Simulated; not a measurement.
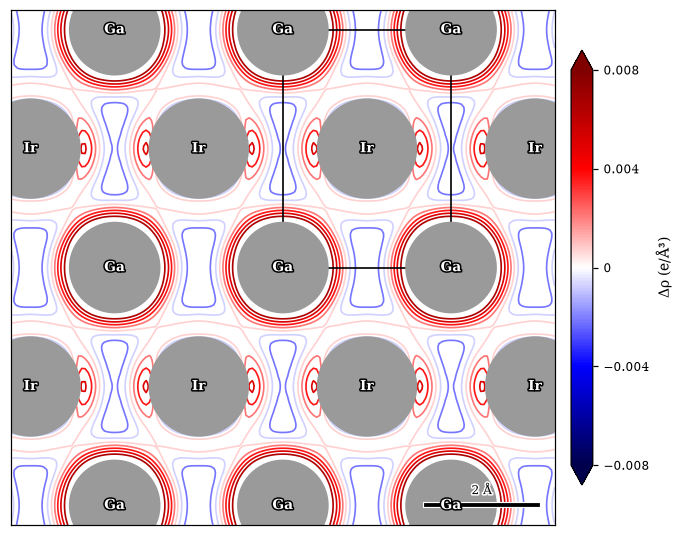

GaIr: difference of two self-consistent densities at the same geometry, ρ(LDA) − ρ(PBE), on the (011̄) plane of the conventional cell. Grey discs cover the cores, where the PAW densities can't be compared. Cores are masked to 0.8 Å (Ga) and 0.9 Å (Ir).

Space group Pm-3m. Spin-orbit coupling, left out here, splits and shifts the levels of such heavy elements, by tenths of an eV up to several eV.

Both runs: unnamed code, scalar-relativistic, plane waves and PAW, same cutoff, k-points and PAW files (made with PBE).

**How does the change of level move the electrons?**

Against PBE, and outside the masked cores, the largest gain lies at the edge of the masked core of Ga, and the largest loss, 0.004 e/Å³, lies 1.6 Å from a gallium nucleus and 1.8 Å from an iridium one.
Bader charges are Ga +0.82 and Ir −0.82 e with PBE and Ga +0.77 and Ir −0.77 e with LDA. Among metals such charges hang on how the charge between the atoms is shared out.
At this volume the pressure is 13 GPa with PBE and −1 GPa with LDA.

Run times: 23 s (LDA) and 24 s (base cell), on 1 thread of Arm Neoverse N1, with other jobs on the host.
